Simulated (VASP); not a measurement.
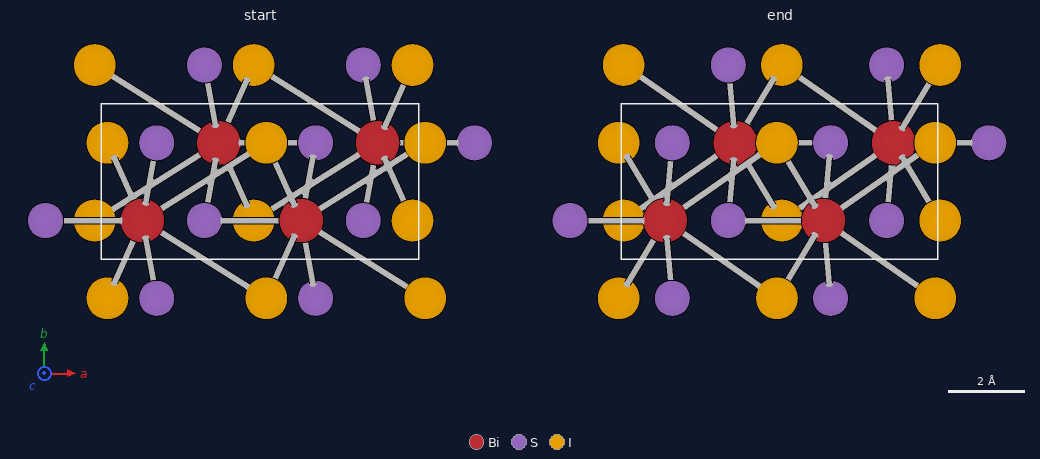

The structure of crystalline BiSI (set up in Pnma) before (left) and after (right) a relaxation, at one scale.

Style: ball-and-stick. Shown: the cell of the calculation, along the c axis.

The run lets cell and atoms move.

Theory: Kohn-Sham DFT of a periodic cell, PBE with D3(BJ), VASP PAW PBE potentials, recommended in VASP 6.6.1.

Input
```
ALGO = Normal
EDIFF = 1E-6
EDIFFG = -0.01
ENCUT = 600
GGA = PE
IBRION = 2
ISIF = 3
ISMEAR = 0
IVDW = 12
KPAR = 4
LASPH = True
LCHARG = False
LREAL = False
LWAVE = False
NELM = 80
NSW = 90
PREC = Accurate
SIGMA = 0.03
```

Run as
```bash
cat potpaw_PBE.64/Bi_d/POTCAR potpaw_PBE.64/S/POTCAR potpaw_PBE.64/I/POTCAR > POTCAR
mpirun -np 4 vasp_std > vasp.out
```

> Describe what moved and what it gained.

The run was cut off at its time limit before it had confirmed the relaxation, so the last structure need not be the relaxed one. The largest moves relative to the cell, 0.25 Å, are those of I atoms. Largest moves by element: I 0.25 Å, S 0.17 Å, Bi 0.10 Å. The drawn cell changes as follows: a 8.460 → 8.429 Å (−0.4 %), b 4.140 → 4.141 Å (0.0 %), c 10.150 → 10.294 Å (+1.4 %); the volume changes by +1.1 %. Some distances before and after: Bi–I 3.932 → 3.658 Å, Bi–I 2.998 → 3.229 Å, Bi–S 2.727 → 2.634 Å, Bi–S 2.702 → 2.743 Å. Among the angles between lasting bonds that change: S–Bi–I 169.2° → 160.6°, Bi–I–Bi 87.3° → 79.8°, I–Bi–I 87.3° → 79.8°. The space group stays Pnma (No. 62). After 14 geometry steps the energy has fallen by 1.135 eV per cell of the calculation. Largest force component: 1.1 eV/Å at the start, 0.053 eV/Å at the end. Pressure: 3.14 GPa at the start and −0.09 GPa at the end.

The PBE+D3(BJ) cell relaxation behind this (12 atoms in its input) was stopped at its time limit after 50 min of wall time on 4 MPI ranks of Intel Xeon 6975P-C (Granite Rapids). The host was shared with other jobs, which can slow a run.
